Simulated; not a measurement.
## CaNiBN: an electron-density study

Space group P4/nmm; computed without spin polarisation. The cell comes from a database of computed structures, not from a measurement.

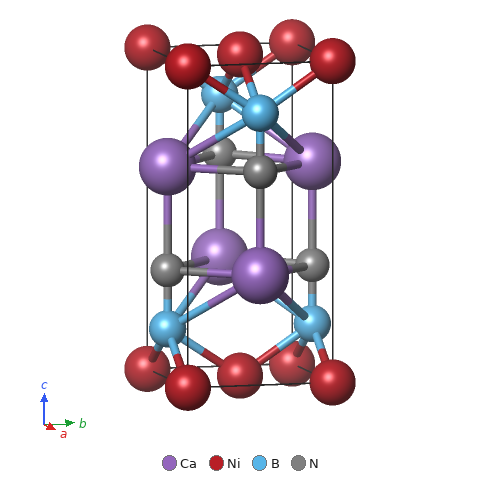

The conventional cell.

```
Ca Ni B N
1.0
     3.53534    0.00000    0.00000
     0.00000    3.53534    0.00000
     0.00000    0.00000    7.62418
Ca Ni B N
2 2 2 2
Direct
  0.00000 0.50000 0.34124
  0.50000 0.00000 0.65876
  0.00000 0.00000 0.00000
  0.50000 0.50000 0.00000
  0.00000 0.50000 0.84596
  0.50000 0.00000 0.15404
  0.00000 0.50000 0.66344
  0.50000 0.00000 0.33656
```

Computed with DFT PBE, scalar-relativistic, plane waves, PAW.

Core electrons are frozen (PAW), so the maps are meaningful between the atoms, not at the nuclei.

## 1. Bonding charge

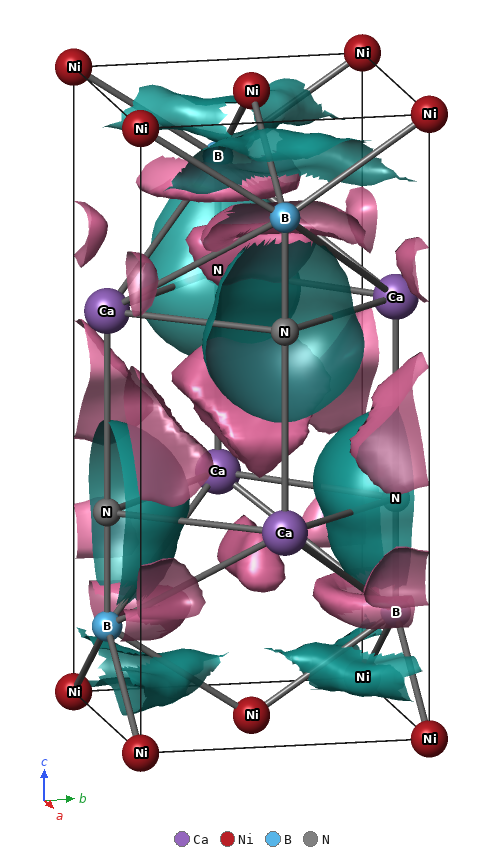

Deformation density (self-consistent density less superposed neutral spherical atoms): teal surfaces at +0.04 and pink ones at −0.04 e/Å³, in the conventional cell seen slightly off an axis (the regions close to the nuclei are left out). Cores are masked to 1.0 Å (Ca), 0.8 Å (Ni), 0.7 Å (B) and 0.6 Å (N).

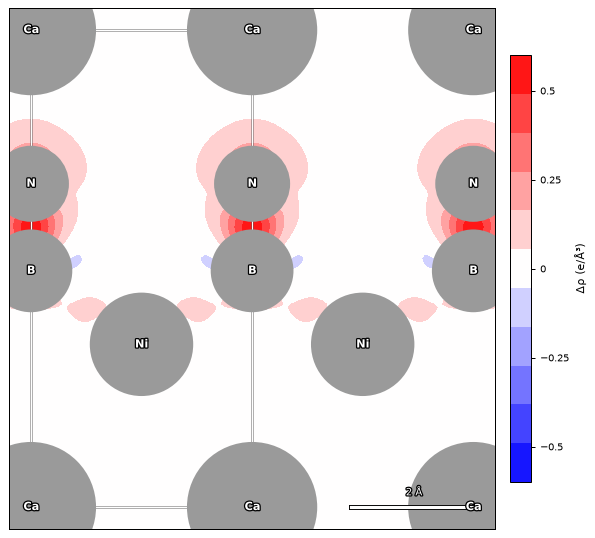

The same field as a map on the (100) plane of the conventional cell, with grey discs over the atomic cores.

**Describe the bonding charge.**

B–N (1.39 Å): Δρ is +0.56 e/Å³ at the midpoint (inside or at the edge of a masked core, so read it with care).
B–Ni (2.12 Å): Δρ is +0.07 e/Å³ at the midpoint.
Ca–N (2.46 Å): Δρ is +0.02 e/Å³ at the midpoint (close to a masked core, so read it with care).
Ni–Ni (2.50 Å): Δρ is +0.02 e/Å³ at the midpoint (this contact isn't in the plane drawn).
Over the whole cell, outside the masked cores, the largest gain lies in the shortest B–N contact, between the masked cores, and the largest loss, 0.06 e/Å³, lies 0.8 Å from a boron nucleus.
In all about 0.20 e an atom is rearranged against the free atoms.
Bader charges: Ca +1.44, Ni −0.13, B +0.69 and N −2.00 e.

## 2. One group of states

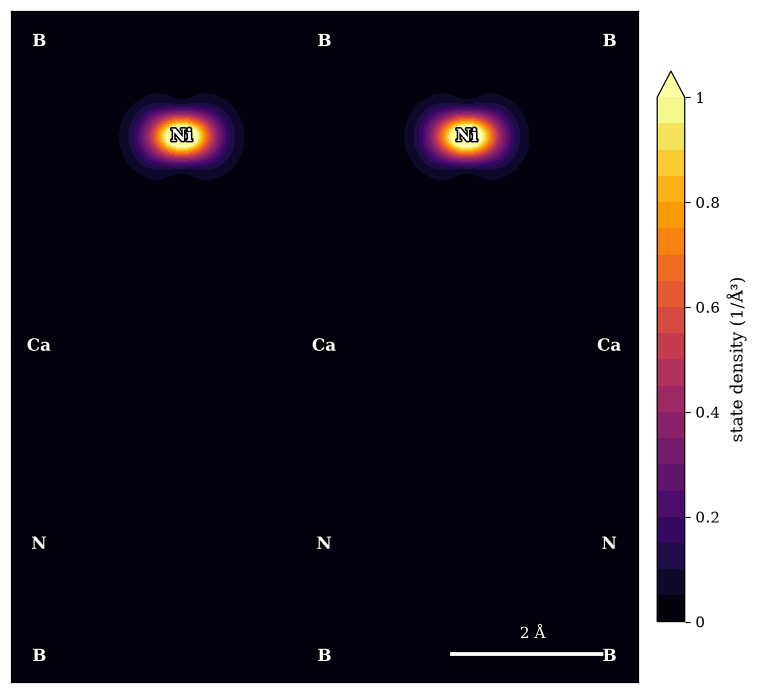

Density of the Kohn–Sham states from −1.2 to 0.0 eV about the Fermi level (the filled states just under the Fermi level), scaled to one electron a cell: a map on the (010) plane of the conventional cell.

**Describe these states.**

Löwdin projections on the PAW files' atomic orbitals give Ni 3d (75 %) and N 2p (10 %).
- In space (atomic cells sized by Bader volumes) the density divides as Ni about 80 %, N about 10 %, B little and Ca little.
- Little of the density lies between the atoms' surroundings.

## 3. Change of volume

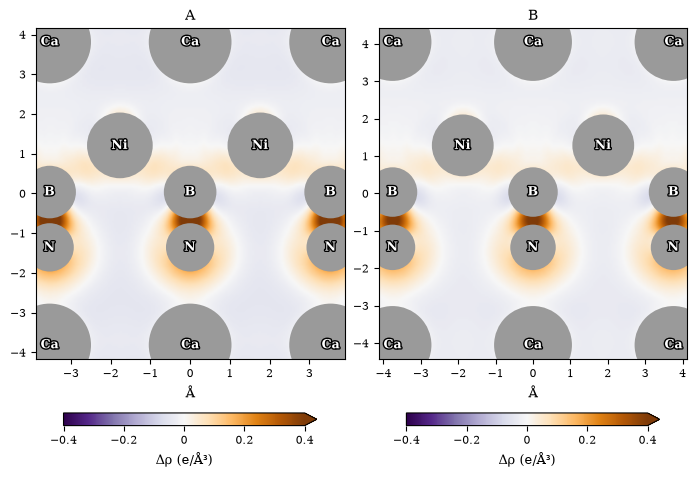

CaNiBN: deformation density on the (100) plane of the conventional cell at two volumes, with the same fractional coordinates and one colour scale. Grey discs cover the cores.

**Which panel is the larger cell, by how much, and what changes?**

B is the larger cell: B has 120 % of the volume of A.
From A to B, B–Ni goes from 2.12 to 2.26 Å, and Δρ at its midpoint from +0.07 to +0.05 e/Å³.
The pressure is 0 GPa in A and −19 GPa in B.
Bader charges in A: Ca +1.44, Ni −0.13, B +0.69 and N −2.00 e; in B: Ca +1.49, Ni −0.07, B +0.56 and N −1.99 e.
The rearranged charge is 0.20 e an atom in A and 0.20 e in B.
The scaled cell isn't relaxed: forces reach 2.3 eV/Å.

## 4. Putting it together

Charge passes from Ca (Pauling electronegativity 1.00, the largest loss an atom) to N (3.04, the largest gain), the direction that the scale predicts; the Bader charges fall short of whole formal charges, as they usually do. The two pressures give a mean stiffness −ΔP/Δln V of about 100 GPa over this range, with the atoms held at their fractional positions.

Timing: 3 timed runs behind this (inputs of 8 atoms) took 11 to 76 s of wall time each, on 2 threads of Arm Neoverse N1. Launch command: `dft run input.yaml --threads 2 --pin off --max-ram 4096MiB --backend cpu --events-out ev --progress --plain --runs-dir out`. The hosts were shared, so the times are rough. The program was a development build.
